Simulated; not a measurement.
**GaP: one change and its effect**

System: GaP (R3m, 4 atoms in the cell).
Method of run A: DFT PBE, scalar-relativistic, plane waves, PAW, no spin polarisation.

The structure derives from a Materials Project entry. Text and figures count atoms from 1; the logs count them from 0 in places.

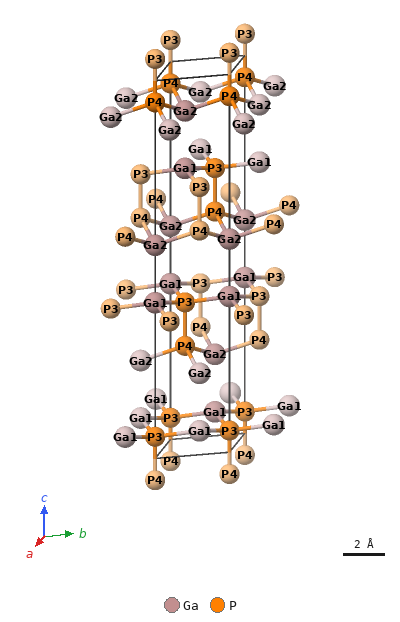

Fig. 1: The structure as given in the input (ball-and-stick view of the cell 3 times as large as that of the calculation, set on its symmetry axes, seen slightly off an axis; neighbours outside the cell are drawn fainter; atoms are numbered from 1 in the order of the input).

### Input, run A
```yaml
crystal:
  lattice:
    - [1.9422824023, 1.1213772678, 6.4350460282]
    - [-1.9422824023, 1.1213772678, 6.4350460282]
    - [0.0, -2.2427545356, 6.4350460282]
  atoms:
    - { symbol: Ga, position: [0.4122750837, 0.4122750837, 0.4122750837] }
    - { symbol: Ga, position: [0.5644150597, 0.5644150597, 0.5644150597] }
    - { symbol: P, position: [0.0575054017, 0.0575054017, 0.0575054017] }
    - { symbol: P, position: [0.9424945983, 0.9424945983, 0.9424945983] }
basis:
  ecutwfc: 420
kpoints:
  mp_grid: { grid: [12, 12, 12] }
hamiltonian:
  xc: pbe
scf:
  occupations: { method: gaussian, width: 0.05 }
output:
  forces: true
  stress: true
  eigenvalues: true
```

Command:
```bash
dft run input.yaml --threads 2 --pin off --max-ram 5120MiB --backend cpu --events-out ev --progress --plain --runs-dir out
```

Hardware: 2 threads of Intel Xeon @ 2.50GHz (Skylake/Cascade Lake), 192 GiB of memory available, shared host.

### Output, shortened to warnings, some set-up lines, iterations and results (run A)
```
Basis set: ecut = 420 eV, 1677 PW (Γ), FFT grids on a1−a3, a2−a3, a3, exchange–correlation on 54×54×96 points (8 copies of the dense FFT grid, shifted against one another)
Symmetry: 6 space group operations
k-points: 189 of 1728 (time reversal used)
Initial density: superposition of atomic densities (neutral atoms: chi_scale 0, normalization atom), corrected by the library's trained network
[...]
SCF iter   1: F=—  HF=-9077.800039 eV  |F-HF|=—  |Δ(HF+E_count)|=         —  Δρ=3.85e-3  dr2=5.17e-2  ethr=1.77e-3  ⟨swp⟩=6.6  Hψ=21596  notcnv=0
SCF iter   2: F=—  HF=-9077.785726 eV  |F-HF|=—  |Δ(HF+E_count)|=   1.43e-2  Δρ=1.80e-3  dr2=6.86e-3  ethr=1.44e-4  ⟨swp⟩=2.3  Hψ=7287  notcnv=0
SCF iter   3: F=—  HF=-9077.784198 eV  |F-HF|=—  |Δ(HF+E_count)|=   1.53e-3  Δρ=9.44e-4  dr2=1.15e-3  ethr=1.91e-5  ⟨swp⟩=2.0  Hψ=7700  notcnv=0
SCF iter   4: F=—  HF=-9077.783813 eV  |F-HF|=—  |Δ(HF+E_count)|=   3.85e-4  Δρ=4.81e-4  dr2=3.87e-4  ethr=3.19e-6  ⟨swp⟩=2.0  Hψ=7567  notcnv=0
SCF iter   5: F=—  HF=-9077.783777 eV  |F-HF|=—  |Δ(HF+E_count)|=   3.65e-5  Δρ=1.64e-4  dr2=4.56e-5  ethr=1.07e-6  ⟨swp⟩=2.0  Hψ=5351  notcnv=0
SCF iter   6: F=—  HF=-9077.783789 eV  |F-HF|=—  |Δ(HF+E_count)|=   1.20e-5  Δρ=7.22e-5  dr2=6.44e-6  ethr=1.27e-7  ⟨swp⟩=2.0  Hψ=6722  notcnv=0
SCF iter   7: F=—  HF=-9077.783792 eV  |F-HF|=—  |Δ(HF+E_count)|=   3.05e-6  Δρ=4.28e-5  dr2=1.22e-6  ethr=1.79e-8  ⟨swp⟩=2.0  Hψ=7658  notcnv=0
SCF iter   8: F=—  HF=-9077.783791 eV  |F-HF|=—  |Δ(HF+E_count)|=   6.19e-7  Δρ=1.48e-5  dr2=2.29e-7  ethr=3.40e-9  ⟨swp⟩=2.0  Hψ=7699  notcnv=0
SCF iter   9: F=-9077.783791 eV  HF=-9077.783791 eV  |F-HF|=3.84e-9  |Δ(HF+E_count)|=   1.22e-7  Δρ=3.71e-6  dr2=1.88e-8  ethr=2.78e-10  ⟨swp⟩=7.1  Hψ=19761  notcnv=0
SCF 1 converged in 9 iterations: F = -9077.783791 eV  dr2 = 1.88e-8
SCF converged after 9 iterations
Free energy (F): -9077.783791 eV
Harris-Foulkes:  -9077.783791 eV  (|F-HF|=3.84e-9)
Internal energy: -9077.783572 eV  (E = F + TS)
E sigma→0 (E₀):  -9077.783682 eV
Entropy (-TS):   -0.000219 eV (-0.055 meV/atom)
Fermi energy:    7.520878 eV
--- Per-component energies (eV) ---
  E_band       = -130.015811
  E_kinetic    = 372.865666
  E_local      = -4461.124978  (includes V_loc(G=0)·N_el)
  E_nonlocal   = 915.840740
  E_hartree    = 2057.491513
  E_xc         = -261.425546
  E_vxc        = -237.769727  (∫ρ·V_xc dr)
  E_paw        = -5114.809783  (= ΣΔE_a)
  E_vpaw       = -834.813880  (= ΣTr[D̂ρ^β])
  E_aug_tail   = -0.000220  (compensation charges beyond the density's cutoff)
  E_ewald      = -2586.620964
  E_smearing   = -0.000219  (= −TS)
  E_closure    = -0.000000  (closes the sum)
  Σ components = -9077.783791   (vs F -9077.783791, Δ=0.00e0)
--- Forces (eV/Å), atoms counted from 1 ---
  atom   1  Ga     0.00000000     0.00000000     2.88004358
  atom   2  Ga    -0.00000000    -0.00000000    -1.24770193
  atom   3  P     -0.00000000    -0.00000000    -1.05400962
  atom   4  P      0.00000000    -0.00000000    -0.57834012
  max |Σ_I F_I| component: 8.08e-6 eV/Å
--- Stress (GPa, compression-positive) ---
        3.966619       0.000000       0.000000
        0.000000       3.966619       0.000000
        0.000000       0.000000       0.075649
  P = ⅓ Tr σ = 2.6696 GPa (26.696 kbar)
```

Run B used a changed input.

### The two runs side by side

| quantity | run A | run B |
| --- | --- | --- |
| outcome | converged | converged |
| free energy per atom (eV) | −2269.4459 | −2269.4283 |
| gap on the mesh (eV) | 0.00 | 0.17 |
| pressure (GPa) | 2.67 | 3.42 |
| largest force (eV/Å) | 2.880 | 4.912 |
| SCF iterations | 9 | 6 |
| irreducible k-points | 189 | 868 |
| plane waves at Γ | 1677 | 1677 |
| wall time (shared host) | 23 s | 86 s |

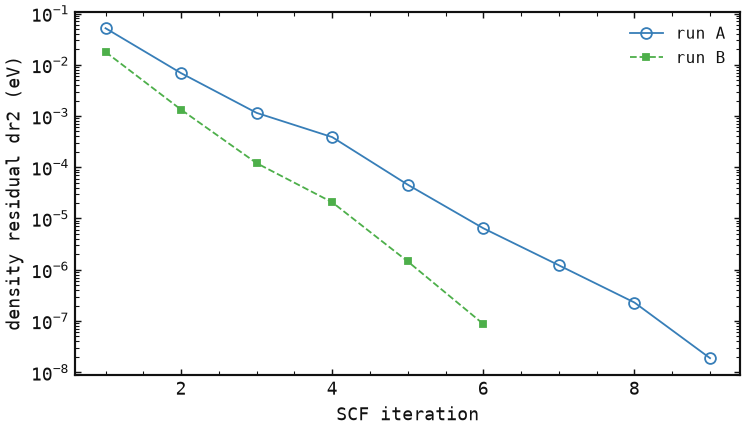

Fig. 2: Convergence of the two runs: density residual dr2 against the SCF iteration. Run A takes 9 iterations in all, and run B takes 6.

Which change of the input explains these differences?

The change (lines with − go, lines with + come):
```diff
-    - { symbol: Ga, position: [0.4122750837, 0.4122750837, 0.4122750837] }
+    - { symbol: Ga, position: [0.3197418478, 0.5514280328, 0.4355849403] }
```

With the same functional and potentials, run B lies 17.6 meV per atom higher. A gap of 0.17 eV opens on the mesh, where run A has none. The pressure goes from 2.67 to 3.42 GPa. The largest force goes from 2.880 to 4.912 eV/Å. The SCF takes 6 iterations against 9. The irreducible k-points go from 189 to 868. On the same kind of shared host run B took about 3.8 times as long.

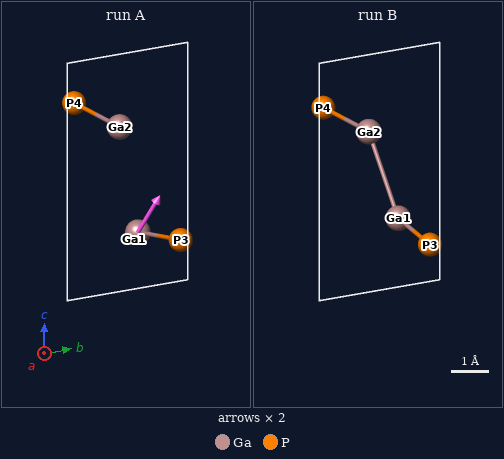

Fig. 3: The two input geometries at one scale (ball-and-stick view of the reduced cell, along the a axis). The pink arrows on the first give the shifts of the atoms relative to the cell, magnified 2 times. The atom that moves furthest is Ga1 (0.64 Å). P stays in place. The cell stays as it was. Among the contacts that change: Ga1–P3 2.281 → 2.780 Å, Ga1–Ga2 2.937 → 2.527 Å.

### Output, shortened to warnings, some set-up lines, iterations and results (run B)
```
Basis set: ecut = 420 eV, 1677 PW (Γ), FFT grids on a1−a3, a2−a3, a3, exchange–correlation on 54×54×96 points (8 copies of the dense FFT grid, shifted against one another)
Symmetry: 1 space group operations
k-points: 868 of 1728 (time reversal used)
Initial density: superposition of atomic densities (neutral atoms: chi_scale 0, normalization atom), corrected by the library's trained network
[...]
SCF iter   1: F=—  HF=-9077.717202 eV  |F-HF|=—  |Δ(HF+E_count)|=         —  Δρ=2.65e-3  dr2=1.78e-2  ethr=1.77e-3  ⟨swp⟩=6.4  Hψ=96276  notcnv=0
SCF iter   2: F=—  HF=-9077.713341 eV  |F-HF|=—  |Δ(HF+E_count)|=   3.86e-3  Δρ=1.02e-3  dr2=1.33e-3  ethr=4.95e-5  ⟨swp⟩=2.4  Hψ=37794  notcnv=0
SCF iter   3: F=—  HF=-9077.713215 eV  |F-HF|=—  |Δ(HF+E_count)|=   1.26e-4  Δρ=4.15e-4  dr2=1.20e-4  ethr=3.70e-6  ⟨swp⟩=2.2  Hψ=31728  notcnv=0
SCF iter   4: F=—  HF=-9077.713228 eV  |F-HF|=—  |Δ(HF+E_count)|=   1.23e-5  Δρ=1.73e-4  dr2=2.07e-5  ethr=3.35e-7  ⟨swp⟩=2.0  Hψ=34738  notcnv=0
SCF iter   5: F=—  HF=-9077.713228 eV  |F-HF|=—  |Δ(HF+E_count)|=   1.31e-7  Δρ=3.95e-5  dr2=1.45e-6  ethr=5.75e-8  ⟨swp⟩=2.0  Hψ=34202  notcnv=0
SCF iter   6: F=-9077.713229 eV  HF=-9077.713229 eV  |F-HF|=5.61e-8  |Δ(HF+E_count)|=   1.55e-6  Δρ=8.66e-6  dr2=8.71e-8  ethr=2.78e-10  ⟨swp⟩=5.1  Hψ=105277  notcnv=0
SCF 1 converged in 6 iterations: F = -9077.713229 eV  dr2 = 8.71e-8
SCF converged after 6 iterations
Free energy (F): -9077.713229 eV
Harris-Foulkes:  -9077.713229 eV  (|F-HF|=5.61e-8)
Internal energy: -9077.713225 eV  (E = F + TS)
E sigma→0 (E₀):  -9077.713227 eV
Entropy (-TS):   -0.000005 eV (-0.001 meV/atom)
Fermi energy:    7.563216 eV
--- Per-component energies (eV) ---
  E_band       = -130.460329
  E_kinetic    = 372.560319
  E_local      = -4528.292853  (includes V_loc(G=0)·N_el)
  E_nonlocal   = 915.233812
  E_hartree    = 2090.436622
  E_xc         = -261.646450
  E_vxc        = -237.981536  (∫ρ·V_xc dr)
  E_paw        = -5113.705297  (= ΣΔE_a)
  E_vpaw       = -832.858172  (= ΣTr[D̂ρ^β])
  E_aug_tail   = -0.000209  (compensation charges beyond the density's cutoff)
  E_ewald      = -2552.299168
  E_smearing   = -0.000005  (= −TS)
  E_closure    = 0.000000  (closes the sum)
  Σ components = -9077.713229   (vs F -9077.713229, Δ=0.00e0)
--- Forces (eV/Å), atoms counted from 1 ---
  atom   1  Ga     4.11066556    -2.08344876     1.69935306
  atom   2  Ga    -0.27183918    -0.00022592    -0.16889313
  atom   3  P     -4.01335592     2.11084987    -1.47955642
  atom   4  P      0.17450872    -0.02717904    -0.05086610
  max |Σ_I F_I| component: 3.74e-5 eV/Å
--- Stress (GPa, compression-positive) ---
        5.737528      -5.251156       4.161528
       -5.251155       2.829390      -3.373751
        4.161526      -3.373751       1.683606
  P = ⅓ Tr σ = 3.4168 GPa (34.168 kbar)
```
